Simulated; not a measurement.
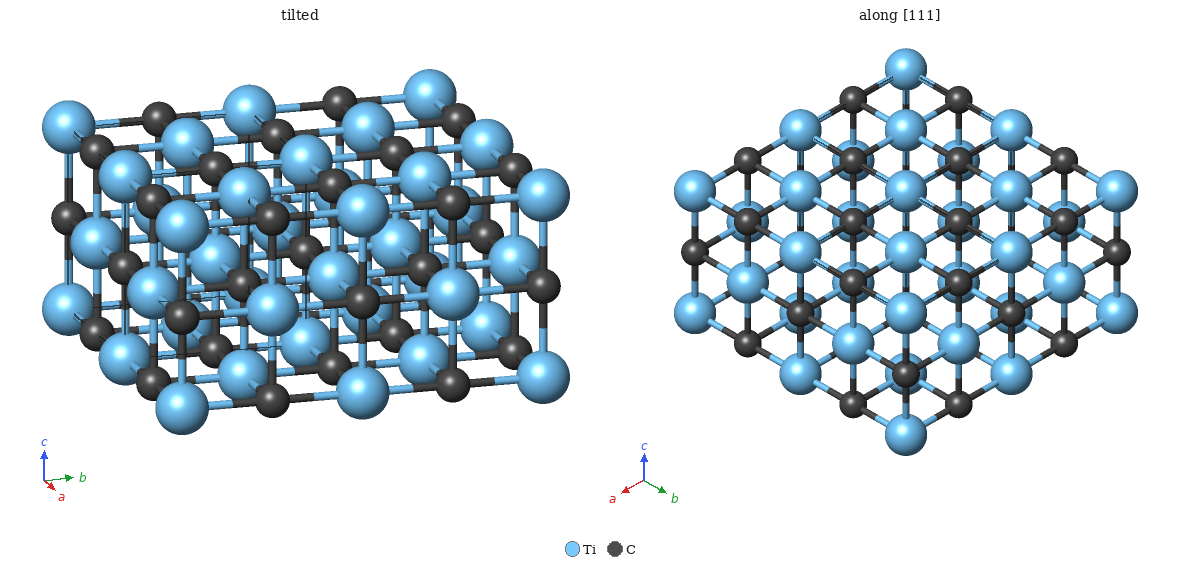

This ball-and-stick model is shown slightly off an axis and along [111]. A block of 2×2×1 cells is shown, with one conventional unit cell in solid outline.

Summary of the structure:

Chemical formula TiC. Space group Fm-3m (No. 225), lattice face-centred cubic. In terms of structure types, this is rock salt (NaCl type). Content of the cell: 4 Ti, 4 C (Z = 4). Each Ti atom is coordinated by six C in an octahedral arrangement. C is linked to six Ti in an octahedral arrangement. Some metal-metal contacts may not be counted. The bonds build a three-dimensional framework.

Provenance: a structure as deposited in the Crystallography Open Database. The cell was then strained or its atoms displaced on purpose. The program was used for an electronic-structure calculation on it.

At this level of theory the cell isn't at rest (stretched, at -21 GPa), so its distances can differ from those at equilibrium, the more so the softer the solid.

Run time: the PBE single point behind this (2 atoms in its input) took 3.8 s (wall time) on one thread (processor not recorded). The program was a development build.
